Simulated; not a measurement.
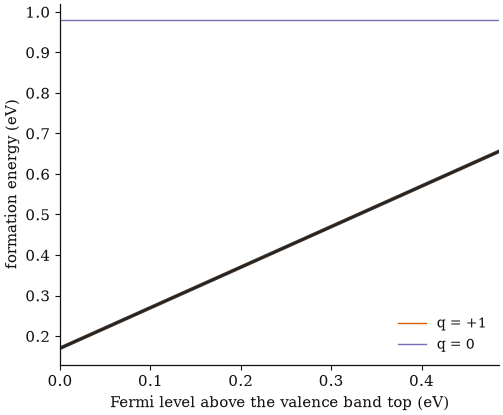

Figure. Formation energy of each charge state against the Fermi level for substitution (removed As, added Te) in GaAs. The thick line follows the lowest charge state; the axis spans the host's computed gap.

Of the charges run, +1 is the lowest at every Fermi level in the gap, so no transition level between them lies inside it. Of the charges run, the lowest is +1 at the valence band top, +1 at mid-gap and +1 at the conduction band bottom, 0.49 eV higher. With the Fermi level at mid-gap the formation energy is 0.4 eV against the elements' standard states.

Calculation: charge states of a point defect in a periodic supercell, each relaxed, energies over the elements' standard states with the Fermi level at the host's valence band top, point-charge and potential alignment terms added, no band filling term, levels over that top; plane waves with PAW datasets; energies extrapolated to zero smearing. Level: LDA, allowed.

host atoms in supercell 16; wave cutoff 420 eV; k mesh 3×3×3; occupations Gaussian; smearing width 0.02 eV; k shift (0, 0, 0) (mesh steps); start displacement 0.06 Å; defect kind substitution; removed element As; added element Te; defect place (0.75, 0.75, 0.75) (fraction of the host cell vector); host gap 0.486 eV; static dielectric xx yy zz (15.83, 15.83, 15.83).

Cell as given: a = 3.962 Å, b = 3.962 Å, c = 3.962 Å, α = 60.00°, β = 60.00°, γ = 60.00°; 2 atoms.

Limits of the calculation: a crossing between the sampled k points may be missed; bands overlap; charged cell in a neutralising background; coarse k mesh; narrow smearing for a metal; odd k mesh can miss points on the zone edge; potential alignment in doubt; random start near the defect, other minima possible; small supercell; starting moments lost.

One of the inputs:
```
crystal:
  lattice:
    - [0.0, 5.603381592, -5.603381592]
    - [5.603381592, 5.603381592, 0.0]
    - [5.603381592, 0.0, -5.603381592]
  atoms:
    - { symbol: Ga, position: [0.5003623737, -0.0036121284, 0.5026627454] }
    - { symbol: Ga, position: [0.4999503948, 0.5014163476, 0.502441149] }
    - { symbol: Ga, position: [-0.0102013994, -0.0113630871, 0.5334548782] }
    - { symbol: Ga, position: [-0.0055170712, 0.5016955205, 0.5029858904] }
    - { symbol: Ga, position: [0.52018878, -0.0044330107, -0.0028608561] }
    - { symbol: Ga, position: [0.4999123741, 0.5015736506, -0.0018599925] }
    - { symbol: Ga, position: [-0.0136927813, -0.0098837064, -0.0073170688] }
    - { symbol: Ga, position: [-0.0040923546, 0.5253495067, -0.0099324655] }
    - { symbol: Te, position: [0.116824665, 0.126826653, 0.1287053028] }
    - { symbol: As, position: [0.127171295, 0.6215573294, 0.1301463679] }
    - { symbol: As, position: [0.620135056, 0.128680018, 0.1298890396] }
    - { symbol: As, position: [0.6206093579, 0.6220694514, 0.1297072055] }
    - { symbol: As, position: [0.1275087149, 0.128938312, 0.6227945169] }
    - { symbol: As, position: [0.1272467111, 0.6215772382, 0.6231106183] }
    - { symbol: As, position: [0.6201788809, 0.1286287564, 0.623367259] }
    - { symbol: As, position: [0.6233320991, 0.6251496305, 0.62674791] }
  host:
    lattice:
      - [0.0, 2.801690796, 2.801690796]
      - [2.801690796, 0.0, 2.801690796]
      - [2.801690796, 2.801690796, 0.0]
    atoms:
      - { symbol: Ga, position: [0.0, 0.0, 0.0] }
      - { symbol: As, position: [0.75, 0.75, 0.75] }
total_charge: 1
basis:
  ecutwfc: 420
  xc_grid: 2
kpoints:
  mp_grid: { grid: [3, 3, 3], shift: [0.0, 0.0, 0.0] }
hamiltonian:
  xc: lda
scf:
  occupations: { method: gaussian, width: 0.02 }
output:
  forces: true
  stress: false
  eigenvalues: true
  charged_corrections:
    defect_position: [0.125, 0.125, 0.125]
    epsilon: [[15.8256, 0.0, 0.0], [0.0, 15.8256, 0.0], [0.0, 0.0, 15.8256]]
  write_density: true
  write_potential: true
  elf: true
  volumetric_format: npy
relax:
  adjacent_minimum: "off"
  f_tol: 0.025
  max_steps: 45
```

Run as:
```bash
dft run input.yaml --threads 4 --pin off --max-ram 8192MiB --backend cpu --events-out ev --progress --plain --runs-dir out
```

Wall time of the runs with 16 atoms in the input: LDA single point, 11 s; LDA relaxation (2 runs), 2 to 5.6 min each. They ran on 4 threads of Intel Xeon at 2.1 GHz (Emerald Rapids). This isn't a like-for-like benchmark. The machines were shared, and the program was a development build.
